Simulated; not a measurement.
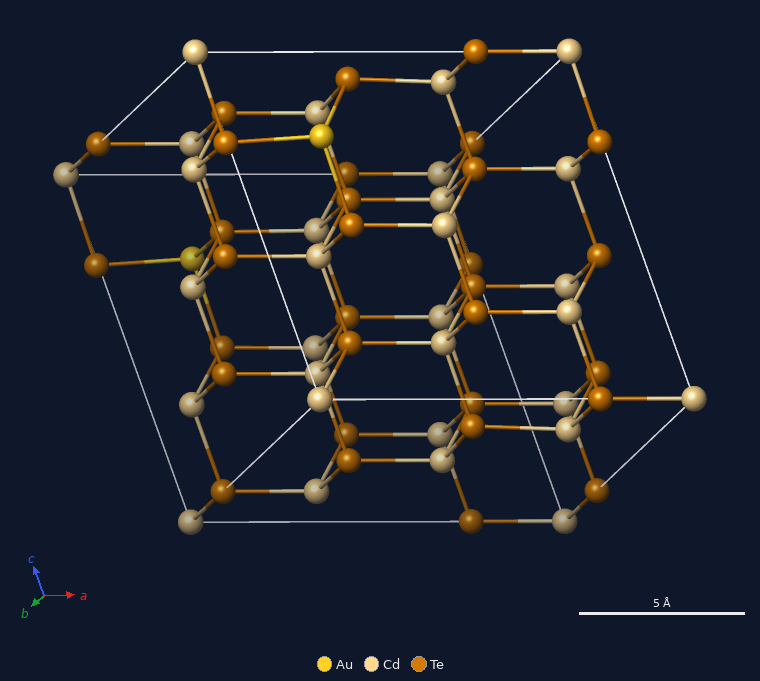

*The starting structure (ball-and-stick view of the cell of the calculation, seen at an oblique angle).*

## Geometry relaxation of Cd15AuTe16 (part 1 of 4)

The run: geometry relaxation of Cd15AuTe16 (defect cell, 32 atoms in the cell). Method and program: DFT r2SCAN, scalar-relativistic, plane waves, PAW, spin-polarised.

The structure derives from a Materials Project entry. It belongs to a series of runs on one base structure; here: Au on a Cd site (a), charge +0, atoms relaxed at the host's cell.

### What the program printed
```
Engine: dft, x86_64-unknown-linux-gnu
Pseudopotentials: kind: paw
Pseudopotential: Au, paw, valence charge 19, recommended cutoff 500 eV (meta_gga), Au.paw
Pseudopotential: Cd, paw, valence charge 20, recommended cutoff 500 eV (meta_gga), Cd.paw
Pseudopotential: Te, paw, valence charge 16, recommended cutoff 500 eV (meta_gga), Te.paw
Functional definition: r2SCAN
  parameter k0 = 0.174
  parameter k1 = 0.065
  parameter a1 = 4.9479
  exchange = r2scan_x(k0 = k0, k1 = k1, a1 = a1)
  correlation = r2scan_c
Crystal: 32 atoms, lattice volume = 1128.013 Å³
Basis set: ecut = 500 eV, 28675 PW (Γ), exchange–correlation on 270×270×270 points (27 copies of the dense FFT grid, shifted against one another)
Bands: 346, of which v1, the nominal top of the filled ones, is band 288 counted from 1 (287 counted from 0)
Symmetry: 1 space group operations
Space group: P1 (ITA 1), of the structure as read, at distance tolerance 1.0e-4 Å
Magnetic group: BNS 1.1 (UNI 1), of the structure as read, at distance tolerance 1.0e-4 Å
k-points: 4 of 8 (time reversal used)
Non-local potential: Au, projectors of the file, l = 0: 3, l = 1: 2, l = 2: 2, l = 3: 1
Non-local potential: Cd, projectors of the file, l = 0: 3, l = 1: 2, l = 2: 2, l = 3: 1
Non-local potential: Te, projectors of the file, l = 0: 2, l = 1: 2, l = 2: 2, l = 3: 2
PAW form: soft (Blöchl's): semilocal exchange-correlation on the pseudo side does not see the compensation charge
PAW frozen core: Au, regenerated for the run's functional (the file was generated under x = pbe(κ = 0.804, μ = 0.2195149727645171), c = pbe(β = 0.06672455060314922))
PAW frozen core: Cd, regenerated for the run's functional (the file was generated under x = pbe(κ = 0.804, μ = 0.2195149727645171), c = pbe(β = 0.06672455060314922))
PAW frozen core: Te, regenerated for the run's functional (the file was generated under x = pbe(κ = 0.804, μ = 0.2195149727645171), c = pbe(β = 0.06672455060314922))
PAW one-centre angular grid: Au, 590 points (default); XC on 160 Gauss nodes
PAW one-centre angular grid: Cd, 590 points (default); XC on 160 Gauss nodes
PAW one-centre angular grid: Te, 590 points (default); XC on 160 Gauss nodes
Initial density: superposition of atomic densities (chi_scale 0.1, normalization cell, long waves kept (reshape's long-wave potential 0.29 eV rms))
Starting moments: Σ|m| = 1 μB on 5 of 32 sites
Initial wavefunctions: pseudopotential atomic-orbital guess
Functional: x = r2scan, c = r2scan; τ floored in thin density (d = 2e-4 eV/Å³)
SCF iter   1: F=—  HF=-249137.171748 eV  |F-HF|=—  |Δ(HF+E_count)|=         —  Δρ=5.98e-2 (↑5.98e-2 ↓5.90e-2)  dr2=5.77e2  dr2_τ=3.68e0  dr2_m=1.09e-1  M=0.603 μB ∫|m|=0.633 μB  β_m=0.30  ethr=3.10e-3  ⟨swp⟩=6.0  Hψ=9896  notcnv=0  defer=143
preconditioner: auto → none  [metal: Δε(μ)=0.005 eV  Ē_g=11.159 eV  σ=0.010 eV  W_gap=0.26  n_scr=248 (ndim 8)  ℏωp=18.7 eV  f_vac=0.171  D(μ)=81.62/eV (n_scr^D=934)  sad-step TF]
SCF iter   2: F=—  HF=-249120.794259 eV  |F-HF|=—  |Δ(HF+E_count)|=    1.64e1  Δρ=1.49e-2 (↑1.34e-2 ↓1.49e-2)  dr2=1.28e1  dr2_τ=4.12e0  dr2_m=6.29e-2  M=0.242 μB ∫|m|=0.259 μB  β_m=0.30  ethr=3.10e-3  ⟨swp⟩=4.1  Hψ=6052  notcnv=0  defer=414  κ⁻¹=1.0e0(r=1)
SCF iter   3: F=—  HF=-249119.236568 eV  |F-HF|=—  |Δ(HF+E_count)|=    1.56e0  Δρ=8.05e-3 (↑7.51e-3 ↓8.05e-3)  dr2=3.60e0  dr2_τ=3.60e-2  dr2_m=2.78e-2  M=0.962 μB ∫|m|=0.963 μB  β_m=0.30  ethr=2.23e-3  ⟨swp⟩=3.0  Hψ=5569  notcnv=0  defer=420  κ⁻¹=1.2e-2(r=2)
SCF iter   4: F=—  HF=-249119.219483 eV  |F-HF|=—  |Δ(HF+E_count)|=   1.71e-2  Δρ=5.19e-3 (↑4.61e-3 ↓5.19e-3)  dr2=1.35e0  dr2_τ=1.28e-2  dr2_m=1.59e-2  M=0.482 μB ∫|m|=0.499 μB  β_m=0.30  ethr=6.26e-4  ⟨swp⟩=3.0  Hψ=5540  notcnv=0  defer=420  κ⁻¹=1.2e-3(r=3)
SCF iter   5: F=—  HF=-249119.290515 eV  |F-HF|=—  |Δ(HF+E_count)|=   7.10e-2  Δρ=2.84e-3 (↑2.80e-3 ↓2.84e-3)  dr2=5.55e-1  dr2_τ=5.00e-3  dr2_m=6.58e-3  M=0.742 μB ∫|m|=0.749 μB  β_m=0.30  ethr=2.34e-4  ⟨swp⟩=3.6  Hψ=4738  notcnv=0  defer=420  κ⁻¹=5.7e-4(r=4)
SCF iter   6: F=—  HF=-249119.306085 eV  |F-HF|=—  |Δ(HF+E_count)|=   1.56e-2  Δρ=1.67e-3 (↑1.67e-3 ↓1.67e-3)  dr2=1.76e-1  dr2_τ=1.66e-3  dr2_m=3.38e-3  M=0.707 μB ∫|m|=0.721 μB  β_m=0.30  ethr=9.65e-5  ⟨swp⟩=3.0  Hψ=5569  notcnv=0  defer=420  κ⁻¹=5.9e-5(r=5)
SCF iter   7: F=—  HF=-249119.318048 eV  |F-HF|=—  |Δ(HF+E_count)|=   1.20e-2  Δρ=8.45e-4 (↑8.27e-4 ↓8.45e-4)  dr2=3.87e-2  dr2_τ=4.81e-4  dr2_m=2.22e-3  M=0.785 μB ∫|m|=0.801 μB  β_m=1.20  ethr=3.06e-5  ⟨swp⟩=4.0  Hψ=4772  notcnv=0  defer=420
Mixer restart at iter 7: flushing history
spin-set hold released at iteration 7 (site moments contracting): the magnetisation degrees of freedom join the quasi-Newton model from the next iteration; the mixer history was flushed
SCF iter   8: F=—  HF=-249119.322856 eV  |F-HF|=—  |Δ(HF+E_count)|=   4.81e-3  Δρ=8.86e-4 (↑5.33e-4 ↓8.86e-4)  dr2=2.29e-2  dr2_τ=4.60e-4  dr2_m=2.09e-3  M=1.000 μB ∫|m|=1.028 μB  β_m=1.20  ethr=6.73e-6  ⟨swp⟩=3.1  Hψ=5083  notcnv=0  defer=420  κ⁻¹=1.0e0(r=1)
SCF iter   9: F=—  HF=-249119.323770 eV  |F-HF|=—  |Δ(HF+E_count)|=   9.14e-4  Δρ=5.81e-4 (↑3.85e-4 ↓5.81e-4)  dr2=5.94e-3  dr2_τ=1.04e-4  dr2_m=6.63e-4  M=1.000 μB ∫|m|=1.040 μB  β_m=1.20  ethr=3.98e-6  ⟨swp⟩=3.4  Hψ=4480  notcnv=0  defer=420  κ⁻¹=3.5e-2(r=2)
SCF iter  10: F=—  HF=-249119.327064 eV  |F-HF|=—  |Δ(HF+E_count)|=   3.29e-3  Δρ=5.50e-4 (↑2.86e-4 ↓5.50e-4)  dr2=5.15e-3  dr2_τ=5.89e-5  dr2_m=4.54e-4  M=1.000 μB ∫|m|=1.056 μB  β_m=1.20  ethr=1.03e-6  ⟨swp⟩=2.0  Hψ=4696  notcnv=0  defer=420  κ⁻¹=5.0e-3(r=3)
SCF iter  11: F=—  HF=-249119.328558 eV  |F-HF|=—  |Δ(HF+E_count)|=   1.49e-3  Δρ=4.11e-4 (↑2.49e-4 ↓4.11e-4)  dr2=2.66e-3  dr2_τ=3.40e-5  dr2_m=1.59e-4  M=1.000 μB ∫|m|=1.068 μB  β_m=1.20  ethr=8.96e-7  ⟨swp⟩=2.1  Hψ=4801  notcnv=0  defer=420  κ⁻¹=3.1e-3(r=4)
SCF iter  12: F=—  HF=-249119.329838 eV  |F-HF|=—  |Δ(HF+E_count)|=   1.28e-3  Δρ=1.64e-4 (↑1.64e-4 ↓1.62e-4)  dr2=5.44e-4  dr2_τ=8.74e-6  dr2_m=6.57e-6  M=1.000 μB ∫|m|=1.093 μB  β_m=1.20  ethr=4.62e-7  ⟨swp⟩=2.6  Hψ=5376  notcnv=0  defer=420  κ⁻¹=1.8e-3(r=5)
SCF iter  13: F=—  HF=-249119.330153 eV  |F-HF|=—  |Δ(HF+E_count)|=   3.15e-4  Δρ=8.17e-5 (↑8.17e-5 ↓7.62e-5)  dr2=1.39e-4  dr2_τ=3.11e-6  dr2_m=1.89e-6  M=1.000 μB ∫|m|=1.093 μB  β_m=1.20  ethr=9.46e-8  ⟨swp⟩=2.0  Hψ=4753  notcnv=0  defer=420  κ⁻¹=1.6e-3(r=6)
SCF iter  14: F=—  HF=-249119.330262 eV  |F-HF|=—  |Δ(HF+E_count)|=   1.09e-4  Δρ=3.78e-5 (↑3.78e-5 ↓3.44e-5)  dr2=3.33e-5  dr2_τ=5.45e-7  dr2_m=1.71e-6  M=1.000 μB ∫|m|=1.094 μB  β_m=1.20  ethr=2.41e-8  ⟨swp⟩=2.0  Hψ=4649  notcnv=0  defer=420  κ⁻¹=3.3e-4(r=7)
SCF iter  15: F=—  HF=-249119.330287 eV  |F-HF|=—  |Δ(HF+E_count)|=   2.47e-5  Δρ=1.49e-5 (↑1.49e-5 ↓1.35e-5)  dr2=4.34e-6  dr2_τ=1.01e-7  dr2_m=4.08e-7  M=1.000 μB ∫|m|=1.093 μB  β_m=1.20  ethr=2.72e-9  ⟨swp⟩=19.0  Hψ=27518  notcnv=0  κ⁻¹=6.5e-5(r=8)
SCF iter  16: F=—  HF=-249119.330292 eV  |F-HF|=—  |Δ(HF+E_count)|=   5.43e-6  Δρ=8.53e-6 (↑6.27e-6 ↓8.53e-6)  dr2=1.59e-6  dr2_τ=2.41e-8  dr2_m=1.23e-7  M=1.000 μB ∫|m|=1.093 μB  β_m=1.20  ethr=7.55e-10  ⟨swp⟩=10.1  Hψ=19969  notcnv=0  κ⁻¹=5.6e-5(r=8)
SCF iter  17: F=-249119.330293 eV  HF=-249119.330293 eV  |F-HF|=1.27e-7  |Δ(HF+E_count)|=   6.27e-7  Δρ=5.62e-6 (↑4.09e-6 ↓5.62e-6)  dr2=6.12e-7  dr2_τ=7.75e-9  dr2_m=1.53e-8  M=1.000 μB ∫|m|=1.093 μB  ethr=2.76e-10  ⟨swp⟩=10.2  Hψ=19223  notcnv=0
SCF 1 converged in 17 iterations: F = -249119.330293 eV  dr2 = 6.12e-7
  greatest PAW one-centre occupation: 1.003 electrons in one spin orbital (limit 2), on the Au atom at site 0 (counted from 0), in its partial waves of l = 0
relax step   1: F+E_penalty+E_count = -249119.33029314 eV  Δ(F+E_penalty+E_count) = +0.000e0 eV  max|allowed force component| = 1.162e0 eV/Å  Δτ_max = 0.0000 Å  (17 SCF iters, dr2 threshold 1.56e-5 eV, accepted)
Initial density: handed on by an earlier stage of this run
Starting moments: Σ|m| = 1 μB on 5 of 32 sites; this step starts from the density that it was given
Initial wavefunctions: those handed on with the density
iter 1 solved again at ethr=2.53e-5 eV; its pass at ethr=3.10e-3 eV (dr2=1.46e-1 eV) is discarded
SCF iter   1: F=—  HF=-249118.531686 eV  |F-HF|=—  |Δ(HF+E_count)|=         —  Δρ=2.16e-3 (↑1.33e-3 ↓2.16e-3)  dr2=1.47e-1  dr2_τ=4.38e-1  dr2_m=1.14e-2  M=0.999 μB ∫|m|=1.064 μB  β_m=1.20  ethr=2.53e-5  ⟨swp⟩=2.0  Hψ=9037  notcnv=0  defer=420
preconditioner: auto → none  [metal: Δε(μ)=0.001 eV  Ē_g=11.457 eV  σ=0.010 eV  W_gap=0.08  n_scr=248 (ndim 8)  ℏωp=18.7 eV  f_vac=0.195  D(μ)=29.00/eV (n_scr^D=200)]
SCF iter   2: F=—  HF=-249119.613891 eV  |F-HF|=—  |Δ(HF+E_count)|=    1.08e0  Δρ=8.63e-4 (↑8.63e-4 ↓8.14e-4)  dr2=3.25e-2  dr2_τ=6.27e-4  dr2_m=3.24e-4  M=1.000 μB ∫|m|=1.050 μB  β_m=1.20  ethr=2.53e-5  ⟨swp⟩=5.1  Hψ=5653  notcnv=0  defer=421  κ⁻¹=1.0e0(r=1)
SCF iter   3: F=—  HF=-249119.615901 eV  |F-HF|=—  |Δ(HF+E_count)|=   2.01e-3  Δρ=6.03e-4 (↑5.69e-4 ↓6.03e-4)  dr2=9.49e-3  dr2_τ=1.21e-4  dr2_m=3.06e-5  M=1.000 μB ∫|m|=1.051 μB  β_m=1.20  ethr=5.66e-6  ⟨swp⟩=3.0  Hψ=4684  notcnv=0  defer=420  κ⁻¹=2.4e-2(r=2)
SCF iter   4: F=—  HF=-249119.617693 eV  |F-HF|=—  |Δ(HF+E_count)|=   1.79e-3  Δρ=3.95e-4 (↑3.93e-4 ↓3.95e-4)  dr2=3.84e-3  dr2_τ=6.48e-5  dr2_m=6.41e-6  M=1.000 μB ∫|m|=1.050 μB  β_m=1.20  ethr=1.65e-6  ⟨swp⟩=2.0  Hψ=3768  notcnv=0  defer=420  κ⁻¹=3.8e-3(r=3)
SCF iter   5: F=—  HF=-249119.619490 eV  |F-HF|=—  |Δ(HF+E_count)|=   1.80e-3  Δρ=1.40e-4 (↑1.39e-4 ↓1.40e-4)  dr2=4.57e-4  dr2_τ=1.02e-5  dr2_m=5.23e-6  M=1.000 μB ∫|m|=1.050 μB  β_m=1.20  ethr=6.68e-7  ⟨swp⟩=2.0  Hψ=4524  notcnv=0  defer=420  κ⁻¹=1.0e-3(r=4)
SCF iter   6: F=—  HF=-249119.619756 eV  |F-HF|=—  |Δ(HF+E_count)|=   2.66e-4  Δρ=6.15e-5 (↑6.02e-5 ↓6.15e-5)  dr2=9.19e-5  dr2_τ=1.74e-6  dr2_m=3.36e-7  M=1.000 μB ∫|m|=1.050 μB  β_m=1.20  ethr=7.95e-8  ⟨swp⟩=2.0  Hψ=5066  notcnv=0  defer=420  κ⁻¹=2.2e-4(r=5)
SCF iter   7: F=-249119.619820 eV  HF=-249119.619814 eV  |F-HF|=5.92e-6  |Δ(HF+E_count)|=   5.89e-5  Δρ=2.19e-5 (↑2.19e-5 ↓2.12e-5)  dr2=1.23e-5  dr2_τ=2.25e-7  dr2_m=2.76e-8  M=1.000 μB ∫|m|=1.050 μB  ethr=1.47e-8  ⟨swp⟩=18.0  Hψ=27965  notcnv=0
SCF 2 converged in 7 iterations: F = -249119.619820 eV  dr2 = 1.23e-5
[... from here on the iterations of each SCF are left out, up to the last one ...]
relax step   2: F+E_penalty+E_count = -249119.61982040 eV  Δ(F+E_penalty+E_count) = -2.895e-1 eV  max|allowed force component| = 1.374e-1 eV/Å  Δτ_max = 0.1948 Å  (7 SCF iters, dr2 threshold 8.43e-5 eV, accepted)
preconditioner: auto → Resta (q_TF=auto, 2.438 Å⁻¹)  ε∞=3.7  [insulator: Δε(μ)=0.011 eV  Ē_g=11.459 eV  σ=0.010 eV  W_gap=0.54  n_scr=248 (ndim 8)  ℏωp=18.7 eV  f_vac=0.195  D(μ)=26.44/eV (n_scr^D=176)  ε∞_Penn≈3.7]
spin=Collinear: Resta preconditioning applied to the charge; magnetization (m = ρ↑ − ρ↓) channel mixes plain (no charge-response kernel on spin).
preconditioner: auto → none  [metal: Δε(μ)=0.009 eV  Ē_g=11.463 eV  σ=0.010 eV  W_gap=0.49  n_scr=248 (ndim 8)  ℏωp=18.7 eV  f_vac=0.195  D(μ)=29.32/eV (n_scr^D=200)]
SCF 3 converged in 11 iterations: F = -249119.639696 eV  dr2 = 5.51e-8
relax step   3: F+E_penalty+E_count = -249119.63969597 eV  Δ(F+E_penalty+E_count) = -1.988e-2 eV  max|allowed force component| = 3.360e-2 eV/Å  Δτ_max = 0.0954 Å  (11 SCF iters, dr2 threshold 1.18e-6 eV, accepted)
preconditioner: auto → none  [metal: Δε(μ)=0.000 eV  Ē_g=11.463 eV  σ=0.010 eV  W_gap=0.01  n_scr=248 (ndim 8)  ℏωp=18.7 eV  f_vac=0.195  D(μ)=28.85/eV (n_scr^D=200)]
preconditioner: auto → Resta (q_TF=auto, 2.438 Å⁻¹)  ε∞=3.7  [insulator: Δε(μ)=0.044 eV  Ē_g=11.457 eV  σ=0.010 eV  W_gap=0.50  n_scr=248 (ndim 8)  ℏωp=18.7 eV  f_vac=0.195  D(μ)=28.86/eV (n_scr^D=200)  ε∞_Penn≈3.7]
spin=Collinear: Resta preconditioning applied to the charge; magnetization (m = ρ↑ − ρ↓) channel mixes plain (no charge-response kernel on spin).
SCF 4 converged in 10 iterations: F = -249119.641585 eV  dr2 = 2.65e-8
relax step   4: F+E_penalty+E_count = -249119.64158536 eV  Δ(F+E_penalty+E_count) = -1.889e-3 eV  max|allowed force component| = 1.252e-2 eV/Å  Δτ_max = 0.0157 Å  (10 SCF iters, accepted)
iter 1 solved again at ethr=4.60e-12 eV; its pass at ethr=3.10e-3 eV (dr2=2.64e-8 eV) is discarded
SCF iter   1: F=—  HF=-249119.641585 eV  |F-HF|=—  |Δ(HF+E_count)|=         —  Δρ=8.29e-7 (↑7.90e-7 ↓8.29e-7)  dr2=2.65e-8  dr2_τ=3.28e-10  dr2_m=4.62e-10  M=1.000 μB ∫|m|=1.049 μB  β_m=1.20  ethr=4.60e-12  ⟨swp⟩=2.0  Hψ=7881  notcnv=0
preconditioner: auto → Resta (q_TF=auto, 2.438 Å⁻¹)  ε∞=3.7  [insulator: Δε(μ)=0.045 eV  Ē_g=11.456 eV  σ=0.010 eV  W_gap=0.50  n_scr=248 (ndim 8)  ℏωp=18.7 eV  f_vac=0.195  D(μ)=28.90/eV (n_scr^D=200)  ε∞_Penn≈3.7]
spin=Collinear: Resta preconditioning applied to the charge; magnetization (m = ρ↑ − ρ↓) channel mixes plain (no charge-response kernel on spin).
SCF iter   2: F=-249119.641585 eV  HF=-249119.641585 eV  |F-HF|=1.16e-8  |Δ(HF+E_count)|=   8.96e-9  Δρ=6.31e-7 (↑5.94e-7 ↓6.31e-7)  dr2=1.64e-8  dr2_τ=1.83e-10  dr2_m=6.92e-11  M=1.000 μB ∫|m|=1.049 μB  ethr=4.60e-12  ⟨swp⟩=7.0  Hψ=14157  notcnv=0
SCF 5 converged in 2 iterations: F = -249119.641585 eV  dr2 = 1.64e-8
```

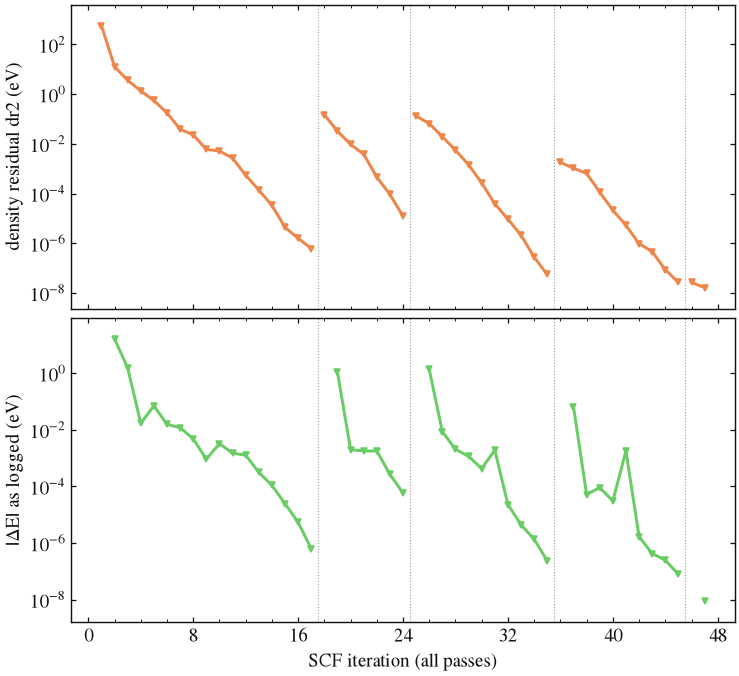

*Convergence of the self-consistent field: density residual dr2 and size of the energy change against the SCF iteration. Dotted lines part the SCF passes that the log prints in full.*

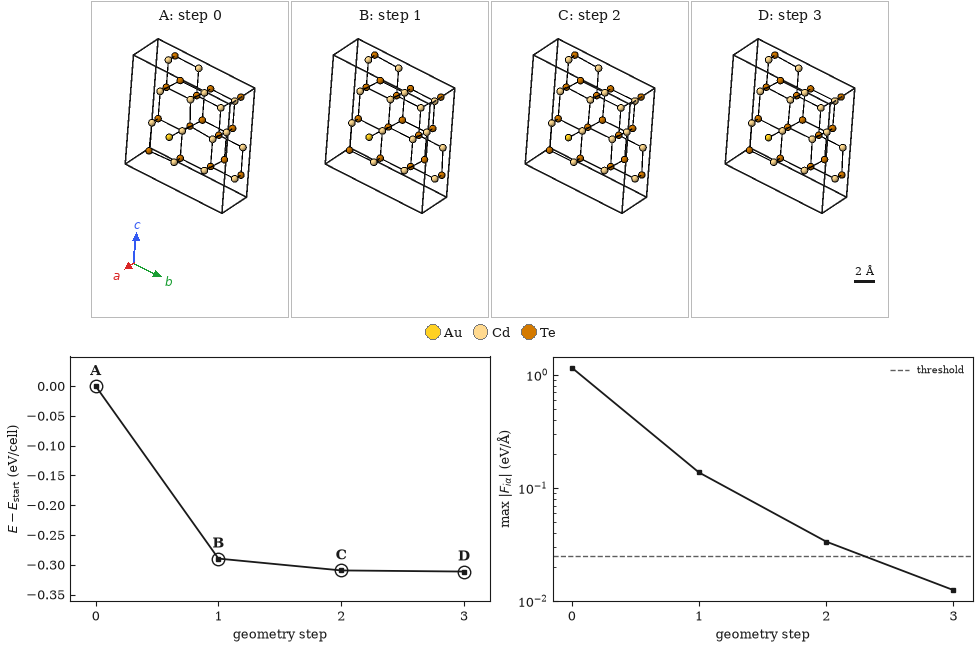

*Frames of the relaxation (ball-and-stick view of the cell of the calculation (origin shifted), seen slightly off an axis) above the curves, on which the letters mark them (the first geometry is step 0 here and step 1 in the log).*

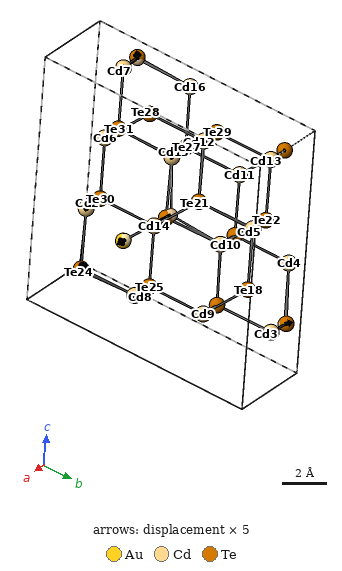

*Start (faint) and end (solid) with the displacements as black arrows, magnified 5 times (ball-and-stick view of the cell of the calculation (origin shifted), seen slightly off an axis).*

The largest move is that of Te26, 0.26 Å. Largest moves by element: Te 0.26 Å, Au 0.11 Å, Cd 0.05 Å. The cell doesn't change. Distances before and after: Au1–Te24 2.922 → 2.753 Å, Cd13–Te24 2.702 → 2.834 Å, Au1–Te32 2.882 → 2.753 Å, Au1–Te26 2.852 → 2.745 Å. Among the angles that change: Au1–Te26–Cd14 103.7° → 111.8°, Cd10–Te26–Cd15 115.3° → 107.8°, Au1–Te24–Cd2 105.1° → 110.4°. The energy falls by 0.311 eV per cell of the calculation in 3 geometry steps. Largest force component: 1.2 eV/Å at the start, 0.013 eV/Å at the end. (Atoms are counted from 1 in the order of the input.)

```
SCF converged after 2 iterations
Stability not checked: this state was not tested for a lower state beside it, because the mixer in use, unlike msr1, does not test its closes by its own steps (another_mixer; see scf.mixing.algorithm and scf.lower_state_search)
Magnetization: 1.0000 μB (288.0000 up, 287.0000 down)
Absolute magnetization: 1.0544 μB (∫|ρ↑−ρ↓|, with the PAW one-centre terms)
Spin contamination: 0.0013 ħ² per cell (⟨S²⟩ above its minimum at these occupations)
```

Cost: the r2SCAN relaxation behind this (32 atoms in its input) took 12 min of wall time on 8 threads of Intel Xeon Platinum 8259CL (Skylake/Cascade Lake), with a peak memory of 17 GiB. Command: `dft run input.yaml --threads 8 --pin off --max-ram 20480MiB --backend cpu --events-out ev --progress --plain --runs-dir out`. The machine was shared, and the program was a development build.
